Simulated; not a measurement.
# B5P6: single-point calculation

B5P6 (slab, 11 atoms in the cell), computed with DFT PBE, scalar-relativistic, plane waves, PAW, no spin polarisation.

The structure derives from an entry of the Crystallography Open Database. It belongs to a series of runs on one base structure; here: (1 0 0) slab cut from the bulk. Figures and captions count atoms from 1; the log counts them from 0 in places.

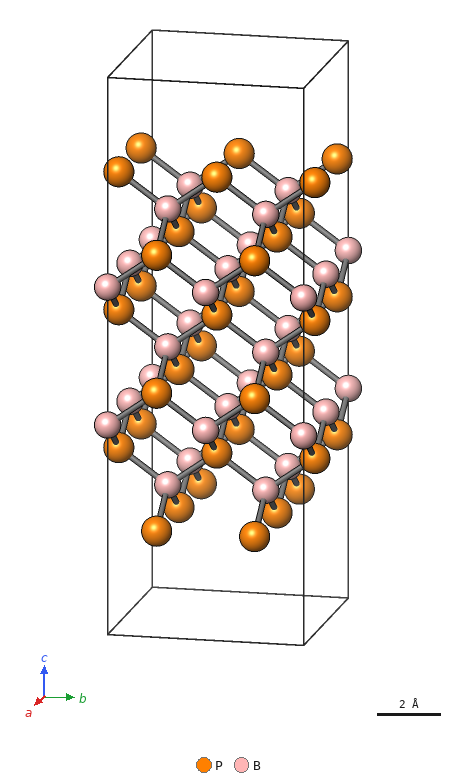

The structure as given in the input (ball-and-stick view of the 2 × 2 repeat of the cell, with the vacuum cut short, seen slightly off an axis). An atom can appear more than once, as a periodic image. Near neighbours in the periodic cell (some may lie outside the picture): P has 2 B at 1.97 Å; B has 4 P at 1.97 Å; P has 4 B at 1.97 Å.

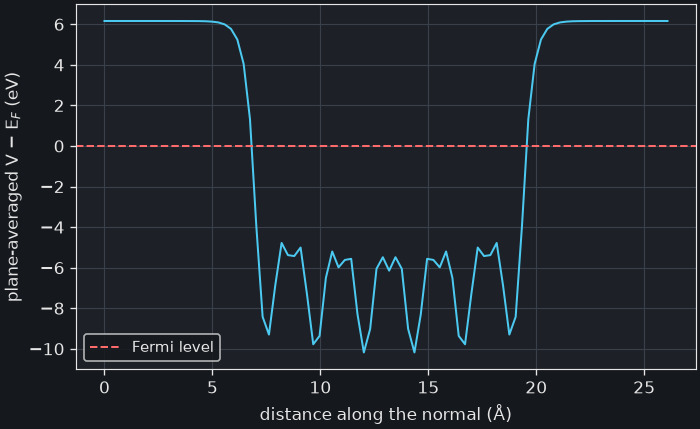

Plane average of the electrostatic potential energy of an electron across the cell, from the Fermi level. The vacuum level lies 6.16 eV above the Fermi level.

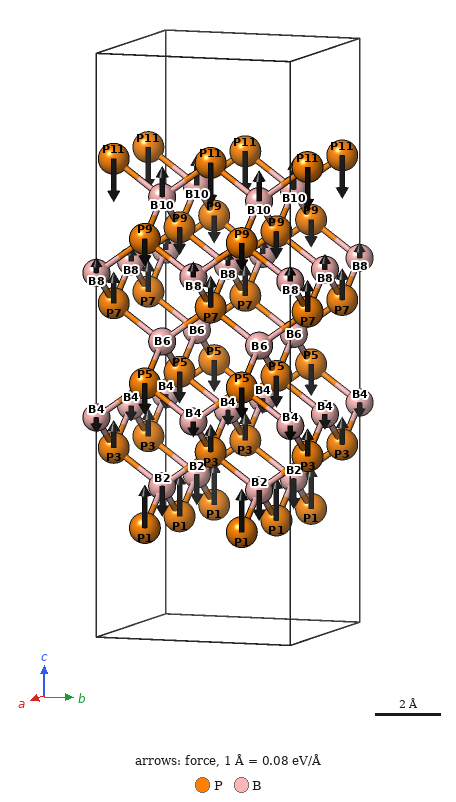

Forces on the atoms as black arrows (ball-and-stick view of the 2 × 2 repeat of the cell, with the vacuum cut short, seen slightly off an axis; atoms are numbered from 1 in the order of the input). The largest act on P1, P11 (0.11 eV/Å); P5, P7 (0.08 eV/Å); B2, B10 (0.08 eV/Å); P3, P9 (0.07 eV/Å), among others. The geometry is not a stationary point of this energy.

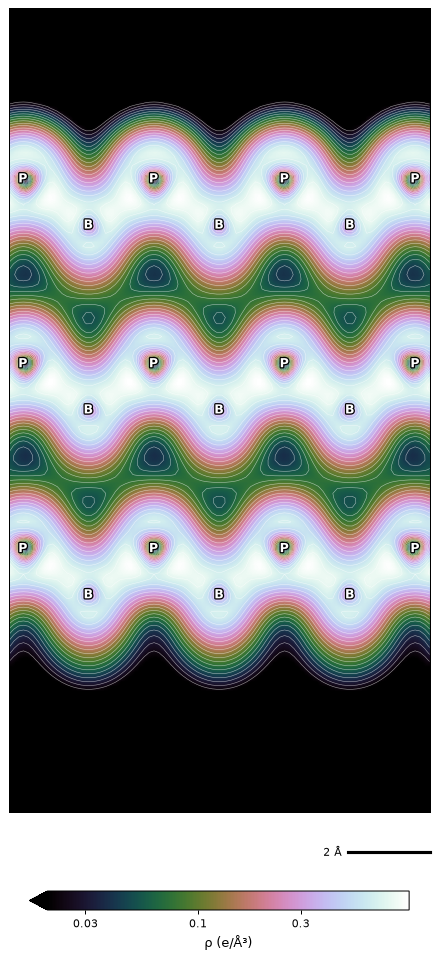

Valence electron density on the (100) plane of the calculation cell, a cut from vacuum to vacuum. Atoms in the plane: B and P. B–P (1.97 Å): ρ is about 0.86 e/Å³ halfway. The density dies away to nearly zero in the vacuum. The plotted fields are those of the smooth pseudo-waves, so they aren't physical inside the PAW spheres.

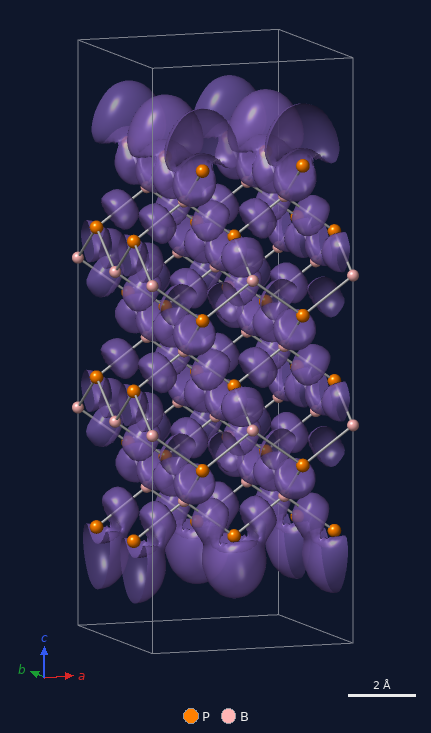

Isosurface of the ELF at 0.75 (purple), seen slightly off an axis. Core shells and regions of very low density are left out. Sticks mark near contacts. Along the contacts the grid gives the following. B–P (1.97 Å): the ELF peaks at about 0.95 between the atoms, which marks a shared electron pair.

The input that produced these results follows, with the program's output.

Input
```yaml
crystal:
  lattice:
    - [3.2161364111, 0.0, 0.0]
    - [0.0, 3.2161364111, 0.0]
    - [0.0, 0.0, 26.3707593275]
  atoms:
    - { symbol: P, position: [0.0, 0.5, 0.2844059174] }
    - { symbol: B, position: [0.5, 0.5, 0.3275247339] }
    - { symbol: P, position: [0.5, 0.0, 0.3706435505] }
    - { symbol: B, position: [0.0, 0.0, 0.413762367] }
    - { symbol: P, position: [0.0, 0.5, 0.4568811835] }
    - { symbol: B, position: [0.5, 0.5, 0.5] }
    - { symbol: P, position: [0.5, 0.0, 0.5431188165] }
    - { symbol: B, position: [0.0, 0.0, 0.586237633] }
    - { symbol: P, position: [0.0, 0.5, 0.6293564495] }
    - { symbol: B, position: [0.5, 0.5, 0.6724752661] }
    - { symbol: P, position: [0.5, 0.0, 0.7155940826] }
basis:
  ecutwfc: 420
kpoints:
  mp_grid: { grid: [8, 8, 1] }
hamiltonian:
  xc: pbe
scf:
  occupations: { method: gaussian, width: 0.05 }
output:
  forces: true
  stress: true
  eigenvalues: true
  write_density: true
  write_potential: true
  elf: true
  volumetric_format: npy
efield:
  axis: 3
  dipole_correction: true
  ramp_width: 0.04
```

Launch command:
```bash
dft run input.yaml --threads 1 --pin off --max-ram 2560MiB --backend cpu --events-out ev --progress --plain --runs-dir out
```

What the program printed
```
Engine: dft, x86_64-unknown-linux-gnu
Pseudopotentials: kind: paw
Pseudopotential: P, paw, valence charge 5, recommended cutoff 420 eV (normal), P.paw
Pseudopotential: B, paw, valence charge 3, recommended cutoff 420 eV (normal), B.paw
Functional definition: PBE
  parameter kappa = 0.804
  parameter beta = 0.06672455060314922
  exchange = pbe_x(kappa = kappa, mu = beta*pi^2/3)
  correlation = pbe_c(beta = beta)
Crystal: 11 atoms, lattice volume = 272.767 Å³
Basis set: ecut = 420 eV, 5345 PW (Γ), exchange–correlation on 48×48×360 points (8 copies of the dense FFT grid, shifted against one another)
Bands: 34, of which v1, the nominal top of the filled ones, is band 23 counted from 1 (22 counted from 0)
Symmetry: 4 space group operations
k-points: 25 of 64
Non-local potential: P, projectors of the file, l = 0: 2, l = 1: 2, l = 2: 2
Non-local potential: B, projectors of the file, l = 0: 2, l = 1: 2, l = 2: 1
PAW form: soft (Blöchl's): semilocal exchange-correlation on the pseudo side does not see the compensation charge
PAW one-centre angular grid: P, 110 points (default); XC on 64 Gauss nodes
PAW one-centre angular grid: B, 110 points (default); XC on 64 Gauss nodes
Initial density: superposition of atomic densities (neutral atoms: chi_scale 0, normalization atom), corrected by the library's trained network
Initial wavefunctions: pseudopotential atomic-orbital guess
Functional: x = pbe(κ = 0.804, μ = 0.2195149727645171), c = pbe(β = 0.06672455060314922)
SCF iter   1: F=—  HF=-5315.525737 eV  |F-HF|=—  |Δ(HF+E_count)|=         —  Δρ=4.18e-3  dr2=4.10e-1  ethr=1.77e-3  p=0.000 e·Å  D=4.43e-14 V/Å  ΔV_dip=-0.00 eV  dr2_dipole=9.68e-7  V_vac-E_F(+/−)=6.30/6.30 eV  ⟨swp⟩=9.1  Hψ=5674  notcnv=0  defer=36
efield: sawtooth ramp at fractional position 0.9800 (placed from the atoms, in the widest stretch of the axis that holds none; the zero of the levels goes with the place), width 0.0400; the density the first Hamiltonian is built on has a dipole p = 0.000 e·Å; the dipole correction subtracts the counter field D = 4.43e-14 V/Å, which shifts the + side's vacuum level by -0.00 eV against the − side's; the planar-averaged density in the ramp window peaks in size at 3.0e-6 e/Å³
preconditioner: auto → LDOS  [metal: Δε(μ)=0.050 eV  Ē_g=10.126 eV  σ=0.050 eV  W_gap=0.49  n_scr=36 (ndim 8)  ℏωp=15.1 eV  f_vac=0.433  D(μ)=2.15/eV (n_scr^D=10)  β→1.0]
SCF iter   2: F=—  HF=-5315.483498 eV  |F-HF|=—  |Δ(HF+E_count)|=   4.22e-2  Δρ=2.73e-3  dr2=3.06e-2  ethr=9.12e-4  p=-0.000 e·Å  D=-9.33e-6 V/Å  ΔV_dip=0.00 eV  dr2_dipole=2.72e-6  V_vac-E_F(+/−)=6.27/6.27 eV  ⟨swp⟩=2.6  Hψ=1317  notcnv=0  defer=134
SCF iter   3: F=—  HF=-5315.476055 eV  |F-HF|=—  |Δ(HF+E_count)|=   7.44e-3  Δρ=6.85e-4  dr2=1.96e-2  ethr=6.80e-5  p=-0.000 e·Å  D=-2.50e-6 V/Å  ΔV_dip=0.00 eV  dr2_dipole=1.02e-8  V_vac-E_F(+/−)=6.22/6.22 eV  ⟨swp⟩=2.1  Hψ=1342  notcnv=0  defer=142
SCF iter   4: F=—  HF=-5315.474557 eV  |F-HF|=—  |Δ(HF+E_count)|=   1.50e-3  Δρ=3.40e-4  dr2=3.49e-3  ethr=4.36e-5  p=-0.000 e·Å  D=-7.02e-7 V/Å  ΔV_dip=0.00 eV  dr2_dipole=1.13e-8  V_vac-E_F(+/−)=6.20/6.20 eV  ⟨swp⟩=1.4  Hψ=854  notcnv=0  defer=142
SCF iter   5: F=—  HF=-5315.474252 eV  |F-HF|=—  |Δ(HF+E_count)|=   3.05e-4  Δρ=9.06e-5  dr2=9.39e-5  ethr=7.75e-6  p=0.000 e·Å  D=7.84e-7 V/Å  ΔV_dip=-0.00 eV  dr2_dipole=9.09e-10  V_vac-E_F(+/−)=6.18/6.18 eV  ⟨swp⟩=2.0  Hψ=878  notcnv=0  defer=142
SCF iter   6: F=—  HF=-5315.474280 eV  |F-HF|=—  |Δ(HF+E_count)|=   2.81e-5  Δρ=2.88e-5  dr2=1.49e-5  ethr=2.09e-7  p=0.000 e·Å  D=2.40e-8 V/Å  ΔV_dip=-0.00 eV  dr2_dipole=3.64e-11  V_vac-E_F(+/−)=6.17/6.17 eV  ⟨swp⟩=2.2  Hψ=1358  notcnv=0  defer=142
SCF iter   7: F=—  HF=-5315.474280 eV  |F-HF|=—  |Δ(HF+E_count)|=   1.41e-8  Δρ=7.09e-6  dr2=1.47e-6  ethr=3.32e-8  p=0.000 e·Å  D=1.14e-7 V/Å  ΔV_dip=-0.00 eV  dr2_dipole=3.72e-12  V_vac-E_F(+/−)=6.16/6.16 eV  ⟨swp⟩=2.2  Hψ=948  notcnv=0  defer=142
SCF iter   8: F=-5315.474280 eV  HF=-5315.474280 eV  |F-HF|=1.10e-8  |Δ(HF+E_count)|=   1.03e-7  Δρ=2.66e-6  dr2=3.22e-8  ethr=2.22e-10  p=-0.000 e·Å  D=-4.36e-8 V/Å  ΔV_dip=0.00 eV  dr2_dipole=1.43e-11  V_vac-E_F(+/−)=6.16/6.16 eV  ⟨swp⟩=19.1  Hψ=9011  notcnv=0
SCF 1 converged in 8 iterations: F = -5315.474280 eV  dr2 = 3.22e-8
  greatest PAW one-centre occupation: 0.812 electrons in one spin orbital (limit 2), on the P atom at site 10 (counted from 0), in its partial waves of l = 0
WARN: The input density's exchange-correlation potential varies sharply where the density is thin. Do not read a vacuum level from v_tot or v_xc, or from such a field of the output density. On a cell that repeats whose density bears no net charge and no dipole along the vacuum's axis use v_es (v_loc + v_h of the components); under efield.dipole_correction with no amplitude use v_es + v_field, which holds any external_charges[].barrier, or the levels of the report's work_function block, which leave it out; under a non-zero efield.amplitude the vacuum is tilted and has no level; on a cell that repeats and bears such a dipole with no correction it is tilted too, and efield.dipole_correction with no amplitude gives each side of its ramp a level where efield: is served; in a cell that repeats whose density bears a net charge (total_charge, or a fill off its count) it is curved and has none; of a slab under crystal.periodic whose density bears no net charge use v_es, which has a level on each side, short of where the two are joined; of another it falls or rises all the way out and has none; of a slab beside external_charges read slab_vacuum_level instead, which it has where they leave it neutral. The grid or the basis barely resolves most such structure, and the values can differ between equally converged runs; as a rule a tighter scf.convergence.dr2_threshold does not remove it. Where the density itself ripples (under the LDA too) a higher basis.ecutwfc lessens it. The files hold the spikes' plane waves up to the density's cutoff. Files: v_tot and the like, and their columns of v_z.tsv (output.write_potential); v_xc and the like, and their columns of v_comp_z.tsv (output.write_potential_components); where files of the output density stand in their place, no point of their own thin density is over the threshold below, and this is of outcome.potential() and, of a run that writes arrays (npy), the arrays of these names. Measured: with its Gaussian average of σ = 0.25 Å subtracted twice, the exchange-correlation potential is over 0.1 eV at 4 of the grid points where the equally averaged density (valence and model cores) is under 1e-3 e/Å³, and 0.107 eV at the most among them, at an averaged density of 1.6e-8 e/Å³. See output.write_potential in the manual, Limitations
SCF converged after 8 iterations
Free energy (F): -5315.474280 eV
Harris-Foulkes:  -5315.474280 eV  (|F-HF|=1.10e-8)
Internal energy: -5315.469522 eV  (E = F + TS)
E sigma→0 (E₀):  -5315.471901 eV
Entropy (-TS):   -0.004758 eV (-0.433 meV/atom)
Fermi energy:    1.160238 eV
Dipole field:    D = -0.000004 V/Å  (p = -0.000007 e·Å, saw-weighted, corrected)
Work function:   Φ+ = 6.1625 eV   Φ− = 6.1624 eV
Levels:          The Fermi level and band energies are counted from a zero that moves with the ramp; work functions are not
--- Per-component energies (eV) ---
  E_band       = -208.420928
  E_kinetic    = 666.514913
  E_local      = -20884.156582  (includes V_loc(G=0)·N_el)
  E_nonlocal   = 258.847718
  E_hartree    = 10182.074393
  E_xc         = -529.765219
  E_vxc        = -555.423217  (∫ρ·V_xc dr)
  E_paw        = -3808.827273  (= ΣΔE_a)
  E_vpaw       = -58.349890  (= ΣTr[D̂ρ^β])
  E_aug_tail   = 0.000006  (compensation charges beyond the density's cutoff)
  E_efield     = 0.000000  (sawtooth field / dipole correction)
  E_vefield    = 0.000000  (∫n·V_field dr)
  E_ewald      = 8799.842523
  E_smearing   = -0.004758  (= −TS)
  E_closure    = -0.000000  (closes the sum)
  Σ components = -5315.474280   (vs F -5315.474280, Δ=0.00e0)
--- Forces (eV/Å), atoms counted from 1 ---
  atom   1  P      0.00000000     0.00000000     0.10923920
  atom   2  B      0.00000000     0.00000000    -0.07788726
  atom   3  P      0.00000000     0.00000000     0.07021139
  atom   4  B      0.00000000     0.00000000    -0.03967356
  atom   5  P      0.00000000     0.00000000    -0.08014723
  atom   6  B      0.00000000     0.00000000     0.00000464
  atom   7  P      0.00000000     0.00000000     0.08014602
  atom   8  B      0.00000000     0.00000000     0.03967735
  atom   9  P      0.00000000     0.00000000    -0.07021069
  atom  10  B      0.00000000     0.00000000     0.07788014
  atom  11  P      0.00000000     0.00000000    -0.10923577
  max |Σ_I F_I| component: 4.23e-6 eV/Å
--- Stress (GPa, compression-positive) ---
       -2.146099       0.000000       0.000000
        0.000000      -2.146097       0.000000
        0.000000       0.000000      -0.381721
  P = ⅓ Tr σ = -1.5580 GPa (-15.580 kbar)
--- Band table (eV; the first three rows and the last of 25) ---
  k-point 0: bands = ["-13.7778", "-13.1401", "-12.2588", "-11.1059", "-9.6717", "-8.8592", "-5.8768", "-3.9967", "-2.4819", "-2.4819", "-2.1278", "-1.8812", "-1.8812", "-1.0752", "-1.0752", "-0.4278", "-0.0625", "-0.0625", "0.9335", "0.9462", "0.9462", "1.4384", "2.8154", "2.9966", "3.5861", "3.6439", "3.8055", "3.8055", "4.3830", "4.4384", "5.0421", "5.7646", "5.7646", "5.8537"]
  k-point 1: bands = ["-13.5928", "-12.9595", "-12.0864", "-10.9491", "-9.5392", "-8.7835", "-5.8727", "-4.2988", "-3.2986", "-3.0727", "-2.3307", "-2.3196", "-1.8255", "-1.7423", "-1.0735", "-0.9600", "-0.4433", "0.0072", "0.1981", "0.9278", "0.9890", "1.1400", "3.0474", "3.2505", "3.7373", "3.8508", "4.3516", "4.7097", "5.1039", "5.2711", "5.5076", "5.8271", "5.9090", "6.4305"]
  k-point 2: bands = ["-13.0452", "-12.4292", "-11.5910", "-10.5285", "-9.2667", "-8.6882", "-6.2081", "-5.5404", "-4.6448", "-4.1946", "-3.4254", "-2.7712", "-2.1072", "-1.8930", "-1.3492", "-1.1180", "-0.6546", "-0.4367", "0.1480", "0.5150", "0.6821", "0.7907", "1.9786", "3.8057", "3.9453", "4.4643", "5.2290", "5.6312", "5.8426", "6.0134", "6.1096", "6.2470", "6.9567", "7.0632"]
  k-point 24: bands = ["-9.0978", "-9.0978", "-8.8904", "-8.8904", "-7.5078", "-7.5078", "-7.0145", "-6.9885", "-6.7143", "-6.4931", "-6.3865", "-3.8953", "-3.7969", "-3.6669", "-3.6669", "-3.1838", "-2.9727", "-2.9727", "-2.9090", "-2.5627", "-0.5983", "-0.4812", "-0.0435", "-0.0435", "3.4785", "3.8475", "3.8809", "3.8809", "5.0674", "5.6525", "5.6525", "6.1478", "7.5138", "7.5999"]
```

Key numbers

```csv
quantity,value
outcome,converged
electrons treated,45
free energy,−5315.4743 eV
"work function, top face",6.16 eV
"work function, bottom face",6.16 eV
Fermi energy,1.160 eV
gap on the k-point mesh,none (metallic)
work function (upper face),6.16 eV
largest force (length of the vector),0.109 eV/Å
hardware,"1 thread of Intel Xeon (Sapphire Rapids), 32 GiB of memory available, shared host"
wall time,19 s
peak memory,0.56 GiB
```

Remarks

The program warns: the exchange-correlation potential is rough where the density is thin.
